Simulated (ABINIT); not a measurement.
# Geometry relaxation, with input and output: AlN (part 2 of 2)

The same run, continued: AlN (F-43m, 2 atoms in the cell); Kohn-Sham DFT of a periodic cell, PBE, JTH PAW PBE v2.0, no spin polarisation (ABINIT 10.8.3); cutoff 707.5 eV, 10×10×10 k-mesh, fermi-dirac of 0.05 eV. The structure derives from a Materials Project entry.

Geometry of the input (Å; fractional positions):
```
0.0000  2.1840  2.1840
2.1840  0.0000  2.1840
2.1840  2.1840  0.0000
Al 0.0000  0.0000  0.0000
N  0.2500  0.2500  0.2500
```

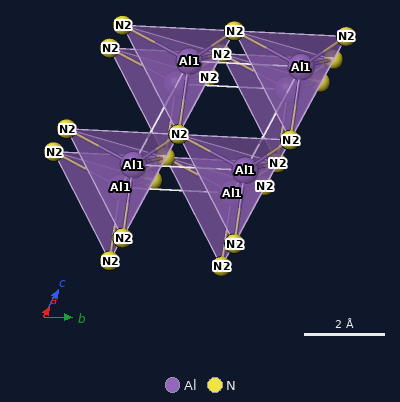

*The geometry at step 2 of the log (polyhedral view of the cell of the calculation, seen at an oblique angle; polyhedra are completed across the faces of the cell; atoms are numbered from 1 in the order of the input).*

## What the program printed, continued
```
--- !ResultsGS
iteration_state: {dtset: 1, itime: 2, icycle: 1, }
comment   : Summary of ground state results
lattice_vectors:
- [  0.0000000,   4.1500749,   4.1500749, ]
- [  4.1500749,   0.0000000,   4.1500749, ]
- [  4.1500749,   4.1500749,   0.0000000, ]
lattice_lengths: [   5.86909,    5.86909,    5.86909, ]
lattice_angles: [ 60.000,  60.000,  60.000, ] # degrees, (23, 13, 12)
lattice_volume:   1.4295449E+02
convergence: {deltae: -3.126E-13, res2:  3.738E-10, residm:  1.557E-07, diffor: null, }
etotal    :  -1.22341302E+01
entropy   :   0.00000000E+00
fermie    :   3.03343668E-01
cartesian_stress_tensor: # hartree/bohr^3
- [ -6.74729972E-05,   0.00000000E+00,   0.00000000E+00, ]
- [  0.00000000E+00,  -6.74729972E-05,   0.00000000E+00, ]
- [  0.00000000E+00,   0.00000000E+00,  -6.74729972E-05, ]
pressure_GPa:   1.9851E+00
xred      :
- [ -4.2608E-30,  -2.7788E-30,   4.2608E-30, Al]
- [  2.5000E-01,   2.5000E-01,   2.5000E-01,  N]
cartesian_forces: # hartree/bohr
- [ -1.62204617E-29,   4.86613851E-29,  -1.62204617E-29, ]
- [  1.62204617E-29,  -4.86613851E-29,   1.62204617E-29, ]
force_length_stats: {min:   5.37971853E-29, max:   5.37971853E-29, mean:   5.37971853E-29, }
...

 Integrated electronic density in atomic spheres:
 ------------------------------------------------
 Atom  Sphere_radius  Integrated_density
    1        1.90363          0.88244473
    2        1.20497          2.63567611

---OUTPUT-----------------------------------------------------------------------

 Cartesian coordinates (xcart) [bohr]
  6.15043600318337E-30  4.09073113933485E-45 -2.92145710151210E-29
  2.07503743988218E+00  2.07503743988218E+00  2.07503743988218E+00
 Reduced coordinates (xred)
 -4.26076734069824E-30 -2.77876130915103E-30  4.26076734069824E-30
  2.50000000000000E-01  2.50000000000000E-01  2.50000000000000E-01
 Cartesian forces (fcart) [Ha/bohr]; max,rms= 4.86614E-29 3.10598E-29 (free atoms)
 -1.62204616854243E-29  4.86613850562729E-29 -1.62204616854243E-29
  1.62204616854243E-29 -4.86613850562729E-29  1.62204616854243E-29
 Gradient of E wrt nuclear positions in reduced coordinates (gred)
 -1.34632261157719E-28  1.34632261157719E-28 -1.34632261157719E-28
  1.34632261157719E-28 -1.34632261157719E-28  1.34632261157719E-28
 Scale of Primitive Cell (acell) [bohr]
  5.86909217982665E+00  5.86909217982665E+00  5.86909217982665E+00
 Real space primitive translations (rprimd) [bohr]
  0.00000000000000E+00  4.15007487976436E+00  4.15007487976436E+00
  4.15007487976436E+00  0.00000000000000E+00  4.15007487976436E+00
  4.15007487976436E+00  4.15007487976436E+00  0.00000000000000E+00
 Unitary Cell Volume (ucvol) [Bohr^3]=  1.42954487840065E+02
 Angles (23,13,12)= [degrees]
  6.00000000000000E+01  6.00000000000000E+01  6.00000000000000E+01
 Lengths [Bohr]
  5.86909217982665E+00  5.86909217982665E+00  5.86909217982665E+00
 Stress tensor in cartesian coordinates (strten) [Ha/bohr^3]
 -6.74729971991362E-05  0.00000000000000E+00  0.00000000000000E+00
  0.00000000000000E+00 -6.74729971991362E-05  0.00000000000000E+00
  0.00000000000000E+00  0.00000000000000E+00 -6.74729971991362E-05
 Total energy (etotal) [Ha]= -1.22341301761636E+01

 Difference of energy with previous step (new-old):
           Absolute (Ha)=-2.91992E-04
           Relative     =-2.38673E-05

--- Iteration: ( 3/60) Internal Cycle: (1/1)
--------------------------------------------------------------------------------

---SELF-CONSISTENT-FIELD CONVERGENCE--------------------------------------------

--- !BeginCycle
iteration_state: {dtset: 1, itime: 3, icycle: 1, }
solver: {iscf: 17, nstep: 100, nline: 4, wfoptalg: 10, }
tolerances: {tolvrs: 1.00E-09, }
...

     iter   Etot(hartree)      deltaE(h)  residm     nres2
 ETOT  1  -12.234472960732    -1.223E+01 6.966E-07 1.809E-01
 ETOT  2  -12.234260313444     2.126E-04 2.487E-06 7.109E-02
 ETOT  3  -12.234177543588     8.277E-05 6.200E-06 2.947E-03
 ETOT  4  -12.234178545583    -1.002E-06 3.942E-07 7.875E-05
 ETOT  5  -12.234178484457     6.113E-08 1.487E-07 4.669E-06
 ETOT  6  -12.234178507284    -2.283E-08 5.228E-08 1.063E-06
 ETOT  7  -12.234178506351     9.329E-10 9.286E-08 1.198E-08
 ETOT  8  -12.234178506391    -3.963E-11 3.331E-08 1.862E-09
 ETOT  9  -12.234178506391    -3.713E-13 5.854E-08 9.461E-11

 At SCF step    9       nres2   =  9.46E-11 < tolvrs=  1.00E-09 =>converged.

 Cartesian components of stress tensor (hartree/bohr^3)
  sigma(1 1)= -2.05484498E-06  sigma(3 2)=  0.00000000E+00
  sigma(2 2)= -2.05484498E-06  sigma(3 1)=  0.00000000E+00
  sigma(3 3)= -2.05484498E-06  sigma(2 1)=  0.00000000E+00

--- !ResultsGS
iteration_state: {dtset: 1, itime: 3, icycle: 1, }
comment   : Summary of ground state results
lattice_vectors:
- [  0.0000000,   4.1635686,   4.1635686, ]
- [  4.1635686,   0.0000000,   4.1635686, ]
- [  4.1635686,   4.1635686,   0.0000000, ]
lattice_lengths: [   5.88818,    5.88818,    5.88818, ]
lattice_angles: [ 60.000,  60.000,  60.000, ] # degrees, (23, 13, 12)
lattice_volume:   1.4435346E+02
convergence: {deltae: -3.713E-13, res2:  9.461E-11, residm:  5.854E-08, diffor: null, }
etotal    :  -1.22341785E+01
entropy   :   0.00000000E+00
fermie    :   3.17343029E-01
cartesian_stress_tensor: # hartree/bohr^3
- [ -2.05484498E-06,   0.00000000E+00,   0.00000000E+00, ]
- [  0.00000000E+00,  -2.05484498E-06,   0.00000000E+00, ]
- [  0.00000000E+00,   0.00000000E+00,  -2.05484498E-06, ]
pressure_GPa:   6.0456E-02
xred      :
- [  8.5035E-29,  -6.4320E-29,   5.9959E-29, Al]
- [  2.5000E-01,   2.5000E-01,   2.5000E-01,  N]
cartesian_forces: # hartree/bohr
- [  7.57869965E-31,   2.77885654E-30,  -2.52623322E-31, ]
- [ -7.57869965E-31,  -2.77885654E-30,   2.52623322E-31, ]
force_length_stats: {min:   2.89140607E-30, max:   2.89140607E-30, mean:   2.89140607E-30, }
...

 Integrated electronic density in atomic spheres:
 ------------------------------------------------
 Atom  Sphere_radius  Integrated_density
    1        1.90363          0.88046926
    2        1.20497          2.64636902

---OUTPUT-----------------------------------------------------------------------

 Cartesian coordinates (xcart) [bohr]
 -1.81571924929922E-29  6.03690653816911E-28  8.62466643417125E-29
  2.08178432186743E+00  2.08178432186743E+00  2.08178432186743E+00
 Reduced coordinates (xred)
  8.50345666471866E-29 -6.43199653708290E-29  5.99589966810695E-29
  2.50000000000000E-01  2.50000000000000E-01  2.50000000000000E-01
 Cartesian forces (fcart) [Ha/bohr]; max,rms= 2.77886E-30 1.66935E-30 (free atoms)
  7.57869964659335E-31  2.77885653708423E-30 -2.52623321553112E-31
 -7.57869964659335E-31 -2.77885653708423E-30  2.52623321553112E-31
 Gradient of E wrt nuclear positions in reduced coordinates (gred)
 -1.05181454029468E-29 -2.10362908058936E-30 -1.47254035641256E-29
  1.05181454029468E-29  2.10362908058936E-30  1.47254035641256E-29
 Scale of Primitive Cell (acell) [bohr]
  5.88817524384118E+00  5.88817524384118E+00  5.88817524384118E+00
 Real space primitive translations (rprimd) [bohr]
  0.00000000000000E+00  4.16356864373485E+00  4.16356864373485E+00
  4.16356864373485E+00  0.00000000000000E+00  4.16356864373485E+00
  4.16356864373485E+00  4.16356864373485E+00  0.00000000000000E+00
 Unitary Cell Volume (ucvol) [Bohr^3]=  1.44353455088046E+02
 Angles (23,13,12)= [degrees]
  6.00000000000000E+01  6.00000000000000E+01  6.00000000000000E+01
 Lengths [Bohr]
  5.88817524384118E+00  5.88817524384118E+00  5.88817524384118E+00
 Stress tensor in cartesian coordinates (strten) [Ha/bohr^3]
 -2.05484497779032E-06  0.00000000000000E+00  0.00000000000000E+00
  0.00000000000000E+00 -2.05484497779032E-06  0.00000000000000E+00
  0.00000000000000E+00  0.00000000000000E+00 -2.05484497779032E-06
 Total energy (etotal) [Ha]= -1.22341785063912E+01

 Difference of energy with previous step (new-old):
           Absolute (Ha)=-4.83302E-05
           Relative     =-3.95043E-06

--- Iteration: ( 4/60) Internal Cycle: (1/1)
--------------------------------------------------------------------------------

---SELF-CONSISTENT-FIELD CONVERGENCE--------------------------------------------

--- !BeginCycle
iteration_state: {dtset: 1, itime: 4, icycle: 1, }
solver: {iscf: 17, nstep: 100, nline: 4, wfoptalg: 10, }
tolerances: {tolvrs: 1.00E-09, }
...

     iter   Etot(hartree)      deltaE(h)  residm     nres2
 ETOT  1  -12.234178846690    -1.223E+01 1.822E-07 1.806E-04
 ETOT  2  -12.234178634368     2.123E-07 4.783E-08 7.098E-05
 ETOT  3  -12.234178551788     8.258E-08 9.903E-09 2.996E-06
 ETOT  4  -12.234178552769    -9.803E-10 2.815E-08 7.879E-08
 ETOT  5  -12.234178552712     5.711E-11 3.311E-09 4.714E-09
 ETOT  6  -12.234178552735    -2.391E-11 1.321E-08 1.076E-09
 ETOT  7  -12.234178552735     5.098E-13 1.772E-09 1.212E-11

 At SCF step    7       nres2   =  1.21E-11 < tolvrs=  1.00E-09 =>converged.

 Cartesian components of stress tensor (hartree/bohr^3)
  sigma(1 1)= -2.23279192E-08  sigma(3 2)=  0.00000000E+00
  sigma(2 2)= -2.23279192E-08  sigma(3 1)=  0.00000000E+00
  sigma(3 3)= -2.23279192E-08  sigma(2 1)=  0.00000000E+00

--- !ResultsGS
iteration_state: {dtset: 1, itime: 4, icycle: 1, }
comment   : Summary of ground state results
lattice_vectors:
- [  0.0000000,   4.1639968,   4.1639968, ]
- [  4.1639968,   0.0000000,   4.1639968, ]
- [  4.1639968,   4.1639968,   0.0000000, ]
lattice_lengths: [   5.88878,    5.88878,    5.88878, ]
lattice_angles: [ 60.000,  60.000,  60.000, ] # degrees, (23, 13, 12)
lattice_volume:   1.4439799E+02
convergence: {deltae:  5.098E-13, res2:  1.212E-11, residm:  1.772E-09, diffor: null, }
etotal    :  -1.22341786E+01
entropy   :   0.00000000E+00
fermie    :   3.17179562E-01
cartesian_stress_tensor: # hartree/bohr^3
- [ -2.23279192E-08,   0.00000000E+00,   0.00000000E+00, ]
- [  0.00000000E+00,  -2.23279192E-08,   0.00000000E+00, ]
- [  0.00000000E+00,   0.00000000E+00,  -2.23279192E-08, ]
pressure_GPa:   6.5691E-04
xred      :
- [  9.0169E-29,  -6.4020E-29,   6.5545E-29, Al]
- [  2.5000E-01,   2.5000E-01,   2.5000E-01,  N]
cartesian_forces: # hartree/bohr
- [ -0.00000000E+00,  -0.00000000E+00,  -0.00000000E+00, ]
- [ -0.00000000E+00,  -0.00000000E+00,  -0.00000000E+00, ]
force_length_stats: {min:   0.00000000E+00, max:   0.00000000E+00, mean:   0.00000000E+00, }
...

 Integrated electronic density in atomic spheres:
 ------------------------------------------------
 Atom  Sphere_radius  Integrated_density
    1        1.90363          0.88054260
    2        1.20497          2.56408348

---OUTPUT-----------------------------------------------------------------------

 Cartesian coordinates (xcart) [bohr]
  6.35353636247838E-30  6.48394506455501E-28  1.08885694274431E-28
  2.08199838743253E+00  2.08199838743253E+00  2.08199838743253E+00
 Reduced coordinates (xred)
  9.01689776635081E-29 -6.40196552308653E-29  6.55454816678189E-29
  2.50000000000000E-01  2.50000000000000E-01  2.50000000000000E-01
 Cartesian forces (fcart) [Ha/bohr]; max,rms= 0.00000E+00 0.00000E+00 (free atoms)
 -0.00000000000000E+00 -0.00000000000000E+00 -0.00000000000000E+00
 -0.00000000000000E+00 -0.00000000000000E+00 -0.00000000000000E+00
 Gradient of E wrt nuclear positions in reduced coordinates (gred)
  0.00000000000000E+00  0.00000000000000E+00  0.00000000000000E+00
  0.00000000000000E+00  0.00000000000000E+00  0.00000000000000E+00
 Scale of Primitive Cell (acell) [bohr]
  5.88878071269199E+00  5.88878071269199E+00  5.88878071269199E+00
 Real space primitive translations (rprimd) [bohr]
  0.00000000000000E+00  4.16399677486505E+00  4.16399677486505E+00
  4.16399677486505E+00  0.00000000000000E+00  4.16399677486505E+00
  4.16399677486505E+00  4.16399677486505E+00  0.00000000000000E+00
 Unitary Cell Volume (ucvol) [Bohr^3]=  1.44397990366583E+02
 Angles (23,13,12)= [degrees]
  6.00000000000000E+01  6.00000000000000E+01  6.00000000000000E+01
 Lengths [Bohr]
  5.88878071269199E+00  5.88878071269199E+00  5.88878071269199E+00
 Stress tensor in cartesian coordinates (strten) [Ha/bohr^3]
 -2.23279191918216E-08  0.00000000000000E+00  0.00000000000000E+00
  0.00000000000000E+00 -2.23279191918216E-08  0.00000000000000E+00
  0.00000000000000E+00  0.00000000000000E+00 -2.23279191918758E-08
 Total energy (etotal) [Ha]= -1.22341785527349E+01

 Difference of energy with previous step (new-old):
           Absolute (Ha)=-4.63437E-08
           Relative     =-3.78805E-09

 At Broyd/MD step   4, gradients are converged :
  max grad (force/stress) = 2.2328E-06 < tolmxf= 5.0000E-05 ha/bohr (free atoms)

================================================================================

 ----iterations are completed or convergence reached----

 Mean square residual over all n,k,spin=   47.541E-13; max=  17.723E-10
 reduced coordinates (array xred) for    2 atoms
       0.000000000000     -0.000000000000      0.000000000000
       0.250000000000      0.250000000000      0.250000000000
 rms dE/dt=  0.0000E+00; max dE/dt=  0.0000E+00; dE/dt below (all hartree)
    1       0.000000000000      0.000000000000      0.000000000000
    2       0.000000000000      0.000000000000      0.000000000000

 cartesian coordinates (angstrom) at end:
    1      0.00000000000000     0.00000000000000     0.00000000000000
    2      1.10174609901865     1.10174609901865     1.10174609901865

 cartesian forces (hartree/bohr) at end:
    1     -0.00000000000000    -0.00000000000000    -0.00000000000000
    2     -0.00000000000000    -0.00000000000000    -0.00000000000000
 frms,max,avg= 0.0000000E+00 0.0000000E+00   0.000E+00  0.000E+00  0.000E+00 h/b

 cartesian forces (eV/Angstrom) at end:
    1     -0.00000000000000    -0.00000000000000    -0.00000000000000
    2     -0.00000000000000    -0.00000000000000    -0.00000000000000
 frms,max,avg= 0.0000000E+00 0.0000000E+00   0.000E+00  0.000E+00  0.000E+00 e/A
 length scales=  5.888780712692  5.888780712692  5.888780712692 bohr
              =  3.116208551048  3.116208551048  3.116208551048 angstroms
 Fermi (or HOMO) energy (eV) =   8.63090   Average Vxc (eV)= -10.58662
 Eigenvalues (   eV  ) for nkpt=  47  k points:
 kpt#   1, nband=  8, wtk=  0.00100, kpt=  0.0000  0.0000  0.0000 (reduced coord)
  -8.03873    6.80164    6.80164    6.80164   10.74495   19.07708   19.07708   19.07708
 prteigrs : prtvol=0 or 1, do not print more k-points.

--- !EnergyTerms
iteration_state     : {dtset: 1, itime: 4, icycle: 1, }
comment             : Components of total free energy in Hartree
kinetic             :  6.96433754470718E+00
hartree             :  2.86606575823534E+00
xc                  : -3.85651965862861E+00
Ewald energy        : -1.08035259961591E+01
psp_core            : -3.09606993953311E-02
local_psp           : -9.18901351699098E+00
PAW spherical_terms :  1.81543716373917E+00
internal            : -1.22341794044924E+01
'-kT*entropy'       :  5.88273908608147E-16
total_energy        : -1.22341794044924E+01
total_energy_eV     : -3.32908981178268E+02
...

--- !EnergyTermsDC
iteration_state     : {dtset: 1, itime: 4, icycle: 1, }
comment             : '"Double-counting" decomposition of free energy'
band_energy         :  5.25861228124062E-01
Ewald energy        : -1.08035259961591E+01
psp_core            : -3.09606993953311E-02
xc_dc               : -2.32353367279512E+00
PAW spherical_terms :  3.97980587490603E-01
internal            : -1.22341785527349E+01
'-kT*entropy'       :  5.88273908608147E-16
total_energy_dc     : -1.22341785527349E+01
total_energy_dc_eV  : -3.32908958000767E+02
...

--- !EnergyTermsWithPAWCore
iteration_state     : {dtset: 1, itime: 4, icycle: 1, }
comment             : 'Components of total free energy, including PAW core contributions'
Total energy        : -2.97682356923809E+02
Total energy DC     : -2.97682356072052E+02
Total energy (eV)   : -8.10034959286774E+03
Total energy DC (eV): -8.10034956969024E+03
...

 Cartesian components of stress tensor (hartree/bohr^3)
  sigma(1 1)= -2.23279192E-08  sigma(3 2)=  0.00000000E+00
  sigma(2 2)= -2.23279192E-08  sigma(3 1)=  0.00000000E+00
  sigma(3 3)= -2.23279192E-08  sigma(2 1)=  0.00000000E+00

-Cartesian components of stress tensor (GPa)         [Pressure=  6.5691E-04 GPa]
- sigma(1 1)= -6.56910062E-04  sigma(3 2)=  0.00000000E+00
- sigma(2 2)= -6.56910062E-04  sigma(3 1)=  0.00000000E+00
- sigma(3 3)= -6.56910062E-04  sigma(2 1)=  0.00000000E+00

== END DATASET(S) ==============================================================
================================================================================

 -outvars: echo values of variables after computation  --------
            acell      5.8887807127E+00  5.8887807127E+00  5.8887807127E+00 Bohr
           etotal     -1.2234178553E+01
            fcart     -0.0000000000E+00 -0.0000000000E+00 -0.0000000000E+00
                      -0.0000000000E+00 -0.0000000000E+00 -0.0000000000E+00
            rprim      0.0000000000E+00  7.0710678119E-01  7.0710678119E-01
                       7.0710678119E-01  0.0000000000E+00  7.0710678119E-01
                       7.0710678119E-01  7.0710678119E-01  0.0000000000E+00
           strten     -2.2327919192E-08 -2.2327919192E-08 -2.2327919192E-08
                       0.0000000000E+00  0.0000000000E+00  0.0000000000E+00
           xangst      3.3621466494E-30  3.4311559626E-28  5.7619827964E-29
                       1.1017460990E+00  1.1017460990E+00  1.1017460990E+00
             xred      9.0168977664E-29 -6.4019655231E-29  6.5545481668E-29
                       2.5000000000E-01  2.5000000000E-01  2.5000000000E-01
 Calculation completed.
```

## Trajectory as extended XYZ (Å, eV, eV/Å), 4 frames, from step=0 to step=3
```
2
Lattice="0.0000 2.1840 2.1840 2.1840 0.0000 2.1840 2.1840 2.1840 0.0000" Properties=species:S:1:pos:R:3:forces:R:3 step=0 energy=-332.89970
Al    0.0000    0.0000    0.0000    0.0000   0.0000   0.0000
N     1.0920    1.0920    1.0920    0.0000   0.0000   0.0000
2
Lattice="0.0000 2.1961 2.1961 2.1961 0.0000 2.1961 2.1961 2.1961 0.0000" Properties=species:S:1:pos:R:3:forces:R:3 step=1 energy=-332.90764
Al    0.0000    0.0000    0.0000    0.0000   0.0000   0.0000
N     1.0981    1.0981    1.0981    0.0000   0.0000   0.0000
2
Lattice="0.0000 2.2033 2.2033 2.2033 0.0000 2.2033 2.2033 2.2033 0.0000" Properties=species:S:1:pos:R:3:forces:R:3 step=2 energy=-332.90896
Al    0.0000    0.0000    0.0000    0.0000   0.0000   0.0000
N     1.1016    1.1016    1.1016    0.0000   0.0000   0.0000
2
Lattice="0.0000 2.2035 2.2035 2.2035 0.0000 2.2035 2.2035 2.2035 0.0000" Properties=species:S:1:pos:R:3:forces:R:3 step=3 energy=-332.90896
Al    0.0000    0.0000    0.0000    0.0000   0.0000   0.0000
N     1.1017    1.1017    1.1017    0.0000   0.0000   0.0000
```

## Key numbers

| quantity | value |
| --- | --- |
| outcome | converged |
| space group (tolerance 0.01 Å) | F-43m (216) |
| electrons treated | 8 |
| free energy | −332.9090 eV |
| Fermi energy | 8.631 eV |
| gap on the k-point mesh | 3.29 eV |
| pressure | 0.00 GPa |
| final volume | 21.40 Å³ |
| largest force (length of the vector) at the end | under 0.001 eV/Å |
| final cell | a = 3.116 Å, b = 3.116 Å, c = 3.116 Å, α = 60.00°, β = 60.00°, γ = 60.00° |
| hardware | 1 thread of Intel Xeon (Granite Rapids), 32 GiB of memory available, shared host |
